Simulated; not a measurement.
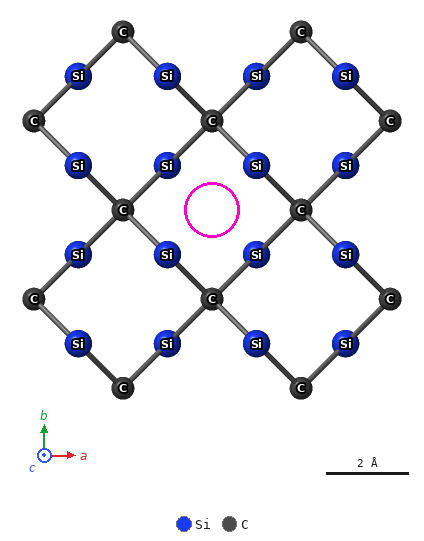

Perfect SiC. The picture is a ball-and-stick view of the atoms within 5.4 Å of one point, in a slice 3.4 Å thick across the line of sight, seen along the c axis.

All numbers below come from an electronic-structure code, DFT PBE, scalar-relativistic, plane waves, PAW. (plane-wave cutoff 420 eV; k-point mesh 1 × 1 × 1; occupations gaussian; smearing width 0.01 eV; no spin polarisation) The cell is small and the k-mesh coarse, so the numbers are rough. A uniform background neutralises the charged cell. The axes drawn are those of the host's conventional cell.

An extra lithium atom is put between the host's atoms (an interstitial) at the ringed place, in charge state +1. The supercell has 32 sites, and the atoms are relaxed at the host's cell.

How do the neighbours respond?

The Li atom starts with 4 Si at 1.90 Å, 6 C at 2.19 Å around its place and ends with 4 Si at 2.04 Å, 6 C at 2.18 Å. Of the host's atoms, a silicon atom moves furthest from its site, by 0.15 Å.

The relaxed defect, seen from the same direction:

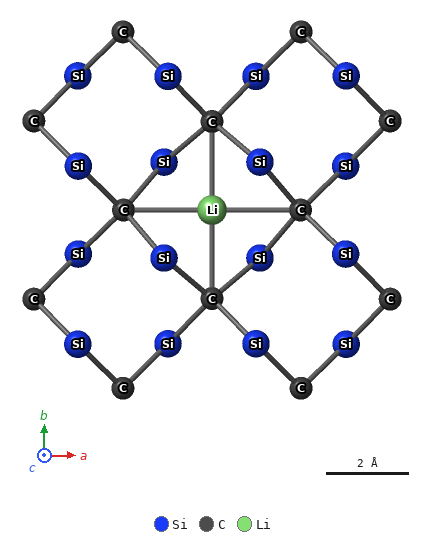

Wall-clock times, where recorded: PBE single point (32 atoms), 1 s on 4 threads of Arm Neoverse V1; PBE relaxation (33 atoms), 5.5 s on 4 threads of Arm Neoverse N1. The times give a sense of scale, and aren't a controlled comparison. The machines were shared, so the times are rough. The program was a development build.
